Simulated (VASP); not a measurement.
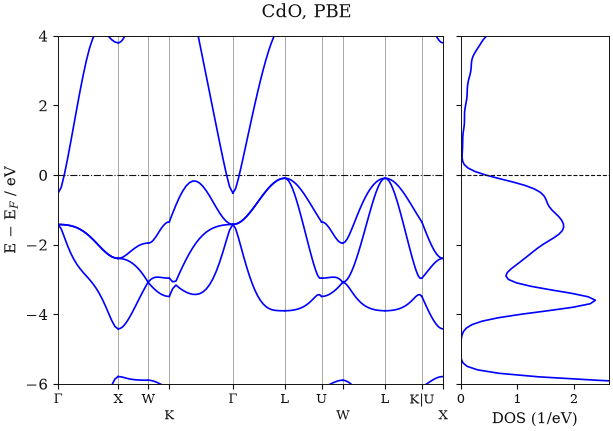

Band structure and density of states. Energies are counted from the Fermi level. The DOS curve is built from the levels of the k mesh with Gaussians 0.55 eV wide, which also blur the band edges; ripples of that width can come from the mesh.

Which Bravais lattice do the labels of the path belong to?

A face-centred cubic lattice: the path Γ–X–W–K–Γ–L–U–W–L–K|U–X runs through the special points of its Brillouin zone.

The material is rocksalt CdO, space group Fm-3m (No. 225), 2 atoms in the primitive cell; cubic a = 4.699 Å.

VASP 6.6.1; PBE, VASP PAW PBE potentials, release 64 (Cd, O), no spin polarisation, no spin-orbit coupling, 16×16×16 k mesh, 520 eV cutoff, Gaussian smearing of 0.1 eV.

Is there a gap at the Fermi level?

A metal: 1 band crosses the Fermi level along this path.

What closes the gap that the band count would allow?

The first band beyond the electron count dips to 0.52 eV below the Fermi level at Γ, under the top of the band before it at L: an overlap of 0.43 eV. The holes that balance these electrons are too few to show here, so the Fermi level is uncertain on this mesh.

A semilocal functional can make such a compound a metal by letting its bands overlap. The cell is at 8 GPa in this functional. The cell was derived from a database entry in an earlier step, so it needn't be the measured one.

The PBE band structure behind this (2 atoms in its input) took 50 s on one MPI rank of AMD EPYC 9R45 (Zen 5). Launch command: `mpirun -np 1 vasp_std > vasp.out`. The host was shared with other jobs, which can slow a run.
